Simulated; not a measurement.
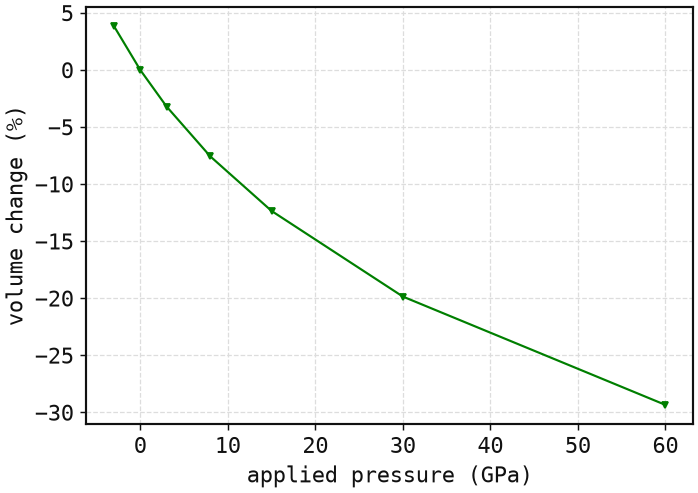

The figure shows the volume change against applied pressure for ScAl₃, space group Pm-3m (No. 221).

The given structure:
```cif
data_structure
_symmetry_space_group_name_H-M 'P 1'
_symmetry_Int_Tables_number 1
_cell_length_a 4.1053
_cell_length_b 4.1053
_cell_length_c 4.1053
_cell_angle_alpha 90.000
_cell_angle_beta 90.000
_cell_angle_gamma 90.000
_cell_volume 69.19
loop_
_atom_site_label
_atom_site_type_symbol
_atom_site_fract_x
_atom_site_fract_y
_atom_site_fract_z
_atom_site_occupancy
Sc1 Sc 0.00000 0.00000 0.00000 1
Al1 Al 0.50000 0.00000 0.50000 1
Al2 Al 0.00000 0.50000 0.50000 1
Al3 Al 0.50000 0.50000 0.00000 1
```

Method: volume, enthalpy and cell of a crystal along a series of hydrostatic pressures at zero temperature, keeping its symmetry; changes are against the given cell; the k mesh follows the cell and the gap; plane waves with PAW datasets, Γ-centred k mesh; energies extrapolated to zero smearing. Level: PBE, no spin polarisation.

- wave cutoff: 420 eV
- occupations: Gaussian
- k mesh at zero pressure: 10×10×10
- smearing width at zero pressure: 0.1 eV

From this curve and the settings, what does the calculation give for the change of a and enthalpy change at the same points?

The change of a falls from 1.26 % at applied pressure −3 GPa to −10.93 % at 60 GPa. The enthalpy change rises from −0.33 eV/atom at applied pressure −3 GPa to 5.29 eV/atom at 60 GPa.

```json
{"applied pressure (GPa)": "-3", "change of a (%)": "1.26", "enthalpy change (eV/atom)": "-0.33"}
{"applied pressure (GPa)": "0", "change of a (%)": "0.00", "enthalpy change (eV/atom)": "0.00"}
{"applied pressure (GPa)": "3", "change of a (%)": "-1.08", "enthalpy change (eV/atom)": "0.32"}
{"applied pressure (GPa)": "8", "change of a (%)": "-2.59", "enthalpy change (eV/atom)": "0.83"}
{"applied pressure (GPa)": "15", "change of a (%)": "-4.30", "enthalpy change (eV/atom)": "1.51"}
{"applied pressure (GPa)": "30", "change of a (%)": "-7.11", "enthalpy change (eV/atom)": "2.86"}
{"applied pressure (GPa)": "60", "change of a (%)": "-10.93", "enthalpy change (eV/atom)": "5.29"}
```

Time and hardware: 7 timed runs behind this (inputs of 4 atoms) needed 10 to 17 s of wall time each (median 13 s), on 1 to 4 threads of AMD EPYC (Zen 3) or Arm Neoverse V2. Among them: PBE cell relaxation, 10 s on 4 threads. Launch command of the longest: `dft run input.yaml --threads 1 --pin off --max-ram 2560MiB --backend cpu --events-out ev --progress --plain --runs-dir out`. The hosts were shared, and the program was a development build.
